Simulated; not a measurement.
# Geometry relaxation of AgB₂

- system: AgB₂ (P6/mmm, 3 atoms in the cell)
- method: DFT, PBE, plane waves, PAW, no spin polarisation

The structure derives from an entry of the Crystallography Open Database. Some settings of this run were made unusual or wrong on purpose. Figures and captions count atoms from 1; the log counts them from 0 in places.

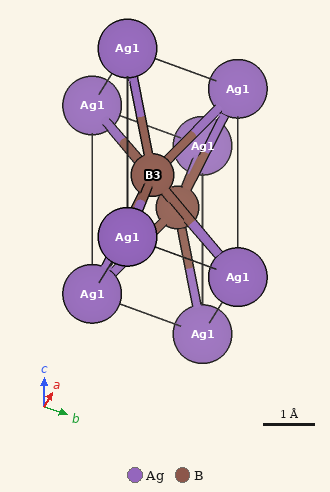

The input geometry (ball-and-stick view of the cell of the calculation, seen at an oblique angle; atoms are numbered from 1 in the order of the input).

### What the run reported

- outcome: converged
- space group (tolerance 0.01 Å): P6/mmm (191)
- electrons treated: 25
- free energy: −7900.8092 eV
- Fermi energy: 13.346 eV
- gap on the k-point mesh: none (metallic)
- pressure: −0.01 GPa
- final volume: 31.92 Å³
- largest force (length of the vector) at the end: under 0.001 eV/Å
- final cell: a = 3.017 Å, b = 3.017 Å, c = 4.049 Å, α = 90.00°, β = 90.00°, γ = 120.00°
- hardware: 1 thread of Intel Xeon @ 2.50GHz (Skylake/Cascade Lake), 189 GiB of memory available, shared host
- wall time: 2.3 min
- peak memory: 0.43 GiB

### What went wrong

The input was spoiled on purpose: a density cutoff below the usual four times the waves' (`basis.ecutrho_ratio`). The density grid cannot represent the products of the waves. The run converged all the same; its numbers are those of the faulty input and shouldn't be used. Warnings of the run: the cutoff is below the recommended one.

### Input file
```yaml
crystal:
  lattice:
    - [3.0231151388, 0.0, 0.0]
    - [-1.5115575694, 2.6180945087, 0.0]
    - [0.0, 0.0, 4.0585183418]
  atoms:
    - { symbol: Ag, position: [0.0, 0.0, 0.0] }
    - { symbol: B, position: [0.3333333333, 0.6666666667, 0.5] }
    - { symbol: B, position: [0.6666666667, 0.3333333333, 0.5] }
basis:
  ecutwfc: 420
  ecutrho_ratio: 1
kpoints:
  mp_grid: { grid: [18, 18, 10] }
hamiltonian:
  xc: pbe
scf:
  occupations: { method: gaussian, width: 0.1 }
  max_iter: 50
output:
  forces: true
  eigenvalues: true
  stress: true
relax:
  adjacent_minimum: "off"
  f_tol: 0.005
  max_steps: 80
  cell: { stress_tol: 0.05 }
```

Launch command:
```bash
dft run input.yaml --threads 1 --pin off --max-ram 2560MiB --backend cpu --events-out ev --progress --plain --runs-dir out
```

### What the program printed
```
Warning: basis.ecutrho_ratio = 1 (ecutrho = 420 eV) is below the records' recommended 1680 eV
settings of this run that can trade accuracy for cost: basis.ecutrho_ratio < 4. Do not mix this run's numbers with those of runs without the same settings; the input reference describes each key
The last accepted step is kept in [file] (removed where the run ends without a failure and the disk answers)
Engine: dft, x86_64-unknown-linux-gnu
Pseudopotentials: kind: paw
Pseudopotential: Ag, paw, valence charge 19, recommended cutoff 420 eV (normal), Ag.paw
Pseudopotential: B, paw, valence charge 3, recommended cutoff 420 eV (normal), B.paw
Functional definition: PBE
  parameter kappa = 0.804
  parameter beta = 0.06672455060314922
  exchange = pbe_x(kappa = kappa, mu = beta*pi^2/3)
  correlation = pbe_c(beta = beta)
Crystal: 3 atoms, lattice volume = 32.122 Å³
Basis set: ecut = 420 eV, 613 PW (Γ), exchange–correlation on 32×32×40 points (8 copies of the dense FFT grid, shifted against one another)
Bands: 17, of which v1, the nominal top of the filled ones, is band 13 counted from 1 (12 counted from 0)
Symmetry: 24 space group operations
Space group: P6/mmm (ITA 191), of the structure as read, at distance tolerance 3.2e-5 Å
k-points: 222 of 3240
Non-local potential: Ag, projectors of the file, l = 0: 3, l = 1: 2, l = 2: 2, l = 3: 1
Non-local potential: B, projectors of the file, l = 0: 2, l = 1: 2, l = 2: 1
PAW form: soft (Blöchl's): semilocal exchange-correlation on the pseudo side does not see the compensation charge
PAW one-centre angular grid: Ag, 590 points (default); XC on 64 Gauss nodes
PAW one-centre angular grid: B, 110 points (default); XC on 64 Gauss nodes
Initial density: superposition of atomic densities (neutral atoms: chi_scale 0, normalization atom), corrected by the library's trained network
Initial wavefunctions: pseudopotential atomic-orbital guess
Functional: x = pbe(κ = 0.804, μ = 0.2195149727645171), c = pbe(β = 0.06672455060314922)
SCF iter   1: F=—  HF=-7900.811311 eV  |F-HF|=—  |Δ(HF+E_count)|=         —  Δρ=4.46e-3  dr2=1.33e-2  ethr=1.77e-3  ⟨swp⟩=4.0  Hψ=15776  notcnv=0
preconditioner: auto → none  [metal: Δε(μ)=0.014 eV  Ē_g=10.850 eV  σ=0.100 eV  W_gap=0.08  n_scr=8 (ndim 8)  ℏωp=27.0 eV  f_vac=0.000  D(μ)=1.18/eV (n_scr^D=8)  sad-step TF]
SCF iter   2: F=—  HF=-7900.810776 eV  |F-HF|=—  |Δ(HF+E_count)|=   5.35e-4  Δρ=3.39e-3  dr2=8.99e-3  ethr=5.34e-5  ⟨swp⟩=1.0  Hψ=5550  notcnv=0
SCF iter   3: F=—  HF=-7900.808757 eV  |F-HF|=—  |Δ(HF+E_count)|=   2.02e-3  Δρ=8.47e-4  dr2=6.02e-4  ethr=3.60e-5  ⟨swp⟩=1.1  Hψ=3726  notcnv=0
SCF iter   4: F=—  HF=-7900.808605 eV  |F-HF|=—  |Δ(HF+E_count)|=   1.52e-4  Δρ=2.93e-4  dr2=2.16e-5  ethr=2.41e-6  ⟨swp⟩=2.3  Hψ=5125  notcnv=0
SCF iter   5: F=—  HF=-7900.808601 eV  |F-HF|=—  |Δ(HF+E_count)|=   4.01e-6  Δρ=4.50e-5  dr2=2.43e-7  ethr=8.66e-8  ⟨swp⟩=2.3  Hψ=6224  notcnv=0
SCF iter   6: F=-7900.808601 eV  HF=-7900.808601 eV  |F-HF|=2.14e-9  |Δ(HF+E_count)|=   8.97e-8  Δρ=5.91e-6  dr2=3.92e-9  ethr=4.00e-10  ⟨swp⟩=5.7  Hψ=15403  notcnv=0
SCF 1 converged in 6 iterations: F = -7900.808601 eV  dr2 = 3.92e-9
  greatest PAW one-centre occupation: 1.001 electrons in one spin orbital (limit 2), on the Ag atom at site 0 (counted from 0), in its partial waves of l = 0
relax step   1: F+E_penalty+E_count = -7900.80860088 eV  Δ(F+E_penalty+E_count) = +0.000e0 eV  max|allowed force component| = 1.234e-17 eV/Å  Δτ_max = 0.0000 Å  P = -0.972 GPa  Ω = 32.122 Å³  (6 SCF iters, dr2 threshold 1.00e-7 eV, accepted)
Crystal: 3 atoms, lattice volume = 31.911 Å³
Initial density: handed on by an earlier stage of this run
Initial wavefunctions: those handed on with the density
iter 1 solved again at ethr=7.83e-6 eV; its pass at ethr=3.10e-3 eV (dr2=1.96e-3 eV) is discarded
SCF iter   1: F=—  HF=-7900.809957 eV  |F-HF|=—  |Δ(HF+E_count)|=         —  Δρ=1.66e-3  dr2=2.05e-3  ethr=7.83e-6  ⟨swp⟩=1.0  Hψ=17872  notcnv=0
preconditioner: auto → none  [metal: Δε(μ)=0.028 eV  Ē_g=10.830 eV  σ=0.100 eV  W_gap=0.16  n_scr=8 (ndim 8)  ℏωp=27.1 eV  f_vac=0.000  D(μ)=0.95/eV (n_scr^D=2)]
SCF iter   2: F=—  HF=-7900.809490 eV  |F-HF|=—  |Δ(HF+E_count)|=   4.67e-4  Δρ=5.14e-4  dr2=2.18e-4  ethr=7.83e-6  ⟨swp⟩=1.0  Hψ=3774  notcnv=0
SCF iter   3: F=—  HF=-7900.809435 eV  |F-HF|=—  |Δ(HF+E_count)|=   5.57e-5  Δρ=1.08e-4  dr2=4.07e-6  ethr=8.72e-7  ⟨swp⟩=2.0  Hψ=4573  notcnv=0
iter 4 did not close the SCF: its close was put off for the readings that it lacked (scf_convergence_deferred on its scf_iter line)
SCF iter   4: F=-7900.809434 eV  HF=-7900.809434 eV  |F-HF|=3.36e-8  |Δ(HF+E_count)|=   7.76e-7  Δρ=3.46e-5  dr2=1.63e-7  ethr=1.63e-8  ⟨swp⟩=2.1  Hψ=5178  notcnv=0
iter 5 did not close the SCF: its close was put off for the readings that it lacked (scf_convergence_deferred on its scf_iter line)
SCF iter   5: F=-7900.809434 eV  HF=-7900.809434 eV  |F-HF|=1.72e-9  |Δ(HF+E_count)|=   6.11e-9  Δρ=5.19e-6  dr2=3.21e-9  ethr=6.53e-10  ⟨swp⟩=2.8  Hψ=7162  notcnv=0
SCF iter   6: F=-7900.809434 eV  HF=-7900.809434 eV  |F-HF|=1.27e-11  |Δ(HF+E_count)|=   2.16e-9  Δρ=6.43e-7  dr2=6.74e-11  ethr=1.29e-11  ⟨swp⟩=1.0  Hψ=11199  notcnv=0
SCF 2 converged in 6 iterations: F = -7900.809434 eV  dr2 = 6.74e-11
relax step   2: F+E_penalty+E_count = -7900.80943382 eV  Δ(F+E_penalty+E_count) = -8.329e-4 eV  max|allowed force component| = 6.168e-17 eV/Å  Δτ_max = 0.0000 Å  P = -0.024 GPa  Ω = 31.911 Å³  energy of the carried Pulay correction = +2.462e-4 eV  (6 SCF iters, dr2 threshold 3.00e-7 eV, accepted)
Crystal: 3 atoms, lattice volume = 31.919 Å³
iter 1 solved again at ethr=1.62e-8 eV; its pass at ethr=3.10e-3 eV (dr2=4.04e-6 eV) is discarded
SCF iter   1: F=—  HF=-7900.809446 eV  |F-HF|=—  |Δ(HF+E_count)|=         —  Δρ=1.06e-4  dr2=4.64e-6  ethr=1.62e-8  ⟨swp⟩=2.1  Hψ=20962  notcnv=0
preconditioner: auto → none  [metal: Δε(μ)=0.021 eV  Ē_g=10.847 eV  σ=0.100 eV  W_gap=0.12  n_scr=8 (ndim 8)  ℏωp=27.1 eV  f_vac=0.000  D(μ)=1.03/eV (n_scr^D=8)]
SCF iter   2: F=—  HF=-7900.809452 eV  |F-HF|=—  |Δ(HF+E_count)|=   5.69e-6  Δρ=4.55e-5  dr2=5.72e-7  ethr=1.62e-8  ⟨swp⟩=2.8  Hψ=6087  notcnv=0
iter 3 did not close the SCF: its close was put off for the readings that it lacked (scf_convergence_deferred on its scf_iter line)
SCF iter   3: F=-7900.809452 eV  HF=-7900.809452 eV  |F-HF|=1.99e-8  |Δ(HF+E_count)|=   6.63e-8  Δρ=1.21e-5  dr2=3.28e-8  ethr=2.29e-9  ⟨swp⟩=1.6  Hψ=4808  notcnv=0
iter 4 did not close the SCF: its close was put off for the readings that it lacked (scf_convergence_deferred on its scf_iter line)
SCF iter   4: F=-7900.809452 eV  HF=-7900.809452 eV  |F-HF|=1.66e-10  |Δ(HF+E_count)|=   4.23e-9  Δρ=2.15e-6  dr2=7.56e-10  ethr=1.31e-10  ⟨swp⟩=2.1  Hψ=5483  notcnv=0
iter 5 did not close the SCF: its close was put off for the readings that it lacked (scf_convergence_deferred on its scf_iter line)
SCF iter   5: F=-7900.809452 eV  HF=-7900.809452 eV  |F-HF|=1.36e-11  |Δ(HF+E_count)|=  1.02e-10  Δρ=4.33e-7  dr2=2.51e-11  ethr=3.02e-12  ⟨swp⟩=2.6  Hψ=6285  notcnv=0
SCF iter   6: F=-7900.809452 eV  HF=-7900.809452 eV  |F-HF|=1.82e-12  |Δ(HF+E_count)|=  1.46e-11  Δρ=2.75e-8  dr2=6.63e-14  ethr=1.00e-12  ⟨swp⟩=1.0  Hψ=8436  notcnv=0
SCF 3 converged in 6 iterations: F = -7900.809452 eV  dr2 = 6.63e-14
relax step   3: F+E_penalty+E_count = -7900.80945171 eV  Δ(F+E_penalty+E_count) = -1.788e-5 eV  max|allowed force component| = 7.710e-17 eV/Å  Δτ_max = 0.0000 Å  P = -0.009 GPa  Ω = 31.919 Å³  energy of the carried Pulay correction = +2.392e-4 eV  (6 SCF iters, dr2 threshold 6.32e-8 eV, accepted)
Initial wavefunctions: pseudopotential atomic-orbital guess (no wavefunctions were taken with the density)
iter 1 solved again at ethr=1.42e-9 eV; its pass at ethr=3.10e-3 eV (dr2=3.54e-7 eV) is discarded
SCF iter   1: F=—  HF=-7900.809222 eV  |F-HF|=—  |Δ(HF+E_count)|=         —  Δρ=1.77e-5  dr2=1.68e-8  ethr=1.42e-9  ⟨swp⟩=4.0  Hψ=28291  notcnv=0
preconditioner: auto → none  [metal: Δε(μ)=0.022 eV  Ē_g=10.847 eV  σ=0.100 eV  W_gap=0.12  n_scr=8 (ndim 8)  ℏωp=27.1 eV  f_vac=0.000  D(μ)=1.03/eV (n_scr^D=8)]
SCF iter   2: F=—  HF=-7900.809229 eV  |F-HF|=—  |Δ(HF+E_count)|=   6.46e-6  Δρ=7.88e-6  dr2=4.16e-9  ethr=6.70e-11  ⟨swp⟩=2.4  Hψ=6634  notcnv=0
SCF iter   3: F=—  HF=-7900.809229 eV  |F-HF|=—  |Δ(HF+E_count)|=   7.44e-9  Δρ=2.87e-6  dr2=3.97e-10  ethr=1.67e-11  ⟨swp⟩=2.3  Hψ=5798  notcnv=0
iter 4 did not close the SCF: its close was put off for the readings that it lacked (scf_convergence_deferred on its scf_iter line)
SCF iter   4: F=-7900.809229 eV  HF=-7900.809229 eV  |F-HF|=6.37e-12  |Δ(HF+E_count)|=   1.45e-9  Δρ=3.65e-7  dr2=1.81e-11  ethr=1.59e-12  ⟨swp⟩=2.0  Hψ=6531  notcnv=0
iter 5 did not close the SCF: its close was put off for the readings that it lacked (scf_convergence_deferred on its scf_iter line)
SCF iter   5: F=-7900.809229 eV  HF=-7900.809229 eV  |F-HF|=9.09e-13  |Δ(HF+E_count)|=  1.46e-11  Δρ=8.04e-8  dr2=7.00e-13  ethr=1.00e-12  ⟨swp⟩=1.0  Hψ=3774  notcnv=0
iter 6 did not close the SCF: its close was put off for the readings that it lacked (scf_convergence_deferred on its scf_iter line)
SCF iter   6: F=-7900.809229 eV  HF=-7900.809229 eV  |F-HF|=1.82e-12  |Δ(HF+E_count)|=  1.82e-12  Δρ=2.78e-8  dr2=6.77e-14  ethr=1.00e-12  ⟨swp⟩=1.0  Hψ=3774  notcnv=0
iter 7 did not close the SCF: its close was put off for the readings that it lacked (scf_convergence_deferred on its scf_iter line)
SCF iter   7: F=-7900.809229 eV  HF=-7900.809229 eV  |F-HF|=1.82e-12  |Δ(HF+E_count)|=    0.00e0  Δρ=9.87e-9  dr2=6.14e-15  ethr=1.00e-12  ⟨swp⟩=1.0  Hψ=3774  notcnv=0
SCF iter   8: F=-7900.809229 eV  HF=-7900.809229 eV  |F-HF|=9.09e-13  |Δ(HF+E_count)|=  1.82e-12  Δρ=2.89e-9  dr2=5.99e-16  ethr=1.00e-12  ⟨swp⟩=2.0  Hψ=11179  notcnv=0
SCF 4 converged in 8 iterations: F = -7900.809229 eV  dr2 = 5.99e-16
relax step   4: F+E_penalty+E_count = -7900.80922852 eV  Δ(F+E_penalty+E_count) = +2.232e-4 eV  max|allowed force component| = 4.626e-17 eV/Å  Δτ_max = 0.0000 Å  P = -0.010 GPa  Ω = 31.919 Å³  stress off target by 2.58e-2 GPa  SCF on the basis re-selected at this cell (its energy is not comparable with the rows above)  (8 SCF iters)
```

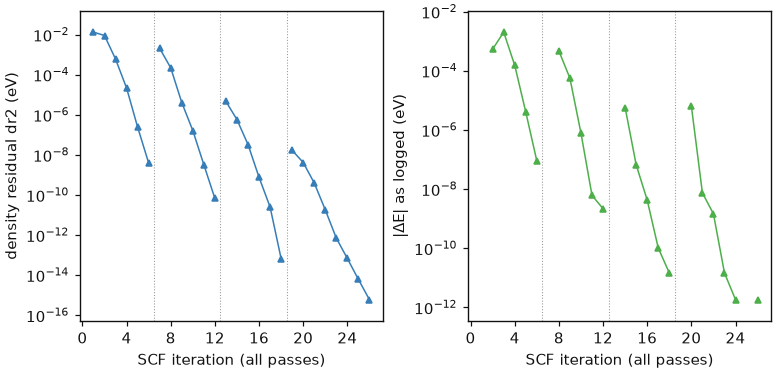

Convergence of the self-consistent field: density residual dr2 and size of the energy change against the SCF iteration. The dotted lines part the SCF passes of the relaxation: geometry steps, rejected trials and re-solves on a re-selected basis. The passes take 6, 6, 6 and 8 iterations.

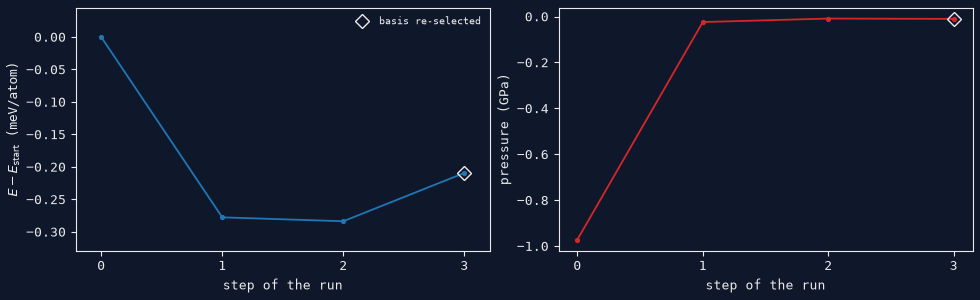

Progress of the relaxation, step by step (the first geometry is step 0 here and step 1 in the log). No atom moves by more than 0.005 Å relative to the cell. Cell: a = b 3.023 → 3.017 Å (−0.2 %), c 4.059 → 4.049 Å (−0.2 %). Volume −0.6 %. Among the contacts that change: Ag1–B2 2.677 → 2.671 Å. The space group stays P6/mmm (No. 191). Over 2 geometry steps the energy falls by 0.3 meV per atom. All forces vanish by symmetry, so only the cell relaxes. The pressure goes from −0.97 to −0.01 GPa. A last SCF at the same geometry on a re-selected plane-wave basis shifts the energy by +0.1 meV per atom. (Atoms are counted from 1 in the order of the input.)

```
basis re-selected at this cell: Δ(F+E_penalty+E_count) = +2.232e-4 eV, ΔP = -0.002 GPa vs the last step (what re-selecting the basis moved, of the pressure what is left beyond the Pulay correction that the steps carried, after the strain that the cell walked since its last selection, with what the two solves' SCF thresholds leave and, on support functions, any second-order correction that the steps lacked; it is no measure of the basis error at this ecutwfc). This SCF's stress stands 2.58e-2 GPa from its target on what of the cell is left free (relax.cell.stress_tol is 5.00e-2 GPa) and its largest allowed force component is 4.63e-17 eV/Å (relax.f_tol is 5.00e-3 eV/Å): within both
SCF converged after 8 iterations
Free energy (F): -7900.809229 eV
Harris-Foulkes:  -7900.809229 eV  (|F-HF|=9.09e-13)
Internal energy: -7900.804075 eV  (E = F + TS)
E sigma→0 (E₀):  -7900.806652 eV
Entropy (-TS):   -0.005154 eV (-1.718 meV/atom)
Fermi energy:    13.345978 eV
--- Per-component energies (eV) ---
  E_band       = -262.506031
  E_kinetic    = 619.863171
  E_local      = -2766.907760  (includes V_loc(G=0)·N_el)
  E_nonlocal   = 105.621740
  E_hartree    = 1252.577508
  E_xc         = -247.654702
  E_vxc        = -309.240407  (∫ρ·V_xc dr)
  E_paw        = -4059.483991  (= ΣΔE_a)
  E_vpaw       = -417.040658  (= ΣTr[D̂ρ^β])
  E_aug_tail   = 0.042866  (compensation charges beyond the density's cutoff)
  E_ewald      = -2804.862907
  E_smearing   = -0.005154  (= −TS)
  E_closure    = 0.000000  (closes the sum)
  Σ components = -7900.809229   (vs F -7900.809229, Δ=0.00e0)
--- Forces (eV/Å), atoms counted from 1 ---
  atom   1  Ag     0.00000000     0.00000000     0.00000000
  atom   2  B      0.00000000    -0.00000000     0.00000000
  atom   3  B      0.00000000     0.00000000    -0.00000000
  max |Σ_I F_I| component: 3.16e-30 eV/Å
--- Stress (GPa, compression-positive) ---
       -0.025765      -0.000000       0.000000
       -0.000000      -0.025765       0.000000
        0.000000       0.000000       0.020698
  P = ⅓ Tr σ = -0.0103 GPa (-0.103 kbar)
--- Band table (eV; the first three rows and the last of 222) ---
  k-point 0: bands = ["-78.6647", "-42.1308", "-42.1308", "-42.1116", "1.2433", "7.6274", "8.5334", "8.5334", "9.4839", "9.4839", "9.5669", "14.6442", "14.6442", "14.6642", "20.8932", "20.8932", "22.7788"]
  k-point 1: bands = ["-78.6647", "-42.1308", "-42.1308", "-42.1117", "1.3109", "7.5234", "8.5439", "8.5439", "9.3078", "9.4704", "9.4704", "14.6146", "14.6146", "15.1840", "20.9913", "20.9913", "22.7240"]
  k-point 2: bands = ["-78.6647", "-42.1308", "-42.1308", "-42.1120", "1.5030", "7.1527", "8.5715", "8.5715", "8.8802", "9.4356", "9.4356", "14.5370", "14.5370", "16.4541", "21.2608", "21.2608", "22.6032"]
  k-point 221: bands = ["-78.6580", "-42.1838", "-42.1838", "-42.1025", "5.8607", "5.8607", "8.3661", "8.3661", "8.4441", "9.3748", "10.9148", "10.9148", "14.0154", "14.0154", "16.8800", "24.8380", "24.8380"]
--- Relaxed structure (3 steps of the walk, 3 accepted, 1 SCFs on fresh bases) ---
  F+E_penalty+E_count = -7900.80922852 eV   max|allowed force component| = 4.626e-17 eV/Å   (the final SCF, on the basis selected at the relaxed cell)
  cell:  # Å, volume = 31.9190 Å³
    - [3.0172528706427717, 0.0, 0.0]
    - [-1.5086264353213859, 2.6130176356181627, 0.0]
    - [0.0, 0.0, 4.048508840022161]
  atoms:
    - { symbol: Ag, position: [-2.5195339550098903e-35, -3.269434549886905e-35, 0.0] }
    - { symbol: B, position: [0.3333333333333333, 0.6666666666666666, 0.5000000000000001] }
    - { symbol: B, position: [0.6666666666666666, 0.3333333333333333, 0.5000000000000001] }
settings of this run that can trade accuracy for cost: basis.ecutrho_ratio < 4. Do not mix this run's numbers with those of runs without the same settings; the input reference describes each key
```

### Trajectory as extended XYZ (Å, eV, eV/Å), 4 frames, from step=1 to step=4
```
3
Lattice="3.0231 0.0000 0.0000 -1.5116 2.6181 0.0000 0.0000 0.0000 4.0585" Properties=species:S:1:pos:R:3:forces:R:3 step=1 energy=-7900.80860 pressure_GPa=-0.97
Ag    0.0000    0.0000    0.0000    0.0000   0.0000   0.0000
B     0.0000    1.7454    2.0293    0.0000   0.0000   0.0000
B     1.5116    0.8727    2.0293    0.0000   0.0000   0.0000
3
Lattice="3.0182 0.0000 0.0000 -1.5091 2.6139 0.0000 0.0000 0.0000 4.0449" Properties=species:S:1:pos:R:3:forces:R:3 step=2 energy=-7900.80943 pressure_GPa=-0.02
Ag    0.0000    0.0000    0.0000    0.0000   0.0000   0.0000
B     0.0000    1.7426    2.0225    0.0000   0.0000   0.0000
B     1.5091    0.8713    2.0225    0.0000   0.0000   0.0000
3
Lattice="3.0173 0.0000 0.0000 -1.5086 2.6130 0.0000 0.0000 0.0000 4.0485" Properties=species:S:1:pos:R:3:forces:R:3 step=3 energy=-7900.80945 pressure_GPa=-0.01
Ag    0.0000    0.0000    0.0000    0.0000   0.0000   0.0000
B     0.0000    1.7420    2.0243    0.0000   0.0000   0.0000
B     1.5086    0.8710    2.0243    0.0000   0.0000   0.0000
3
Lattice="3.0173 0.0000 0.0000 -1.5086 2.6130 0.0000 0.0000 0.0000 4.0485" Properties=species:S:1:pos:R:3:forces:R:3 step=4 energy=-7900.80923 pressure_GPa=-0.01
Ag    0.0000    0.0000    0.0000    0.0000   0.0000   0.0000
B     0.0000    1.7420    2.0243    0.0000   0.0000   0.0000
B     1.5086    0.8710    2.0243    0.0000   0.0000   0.0000
```
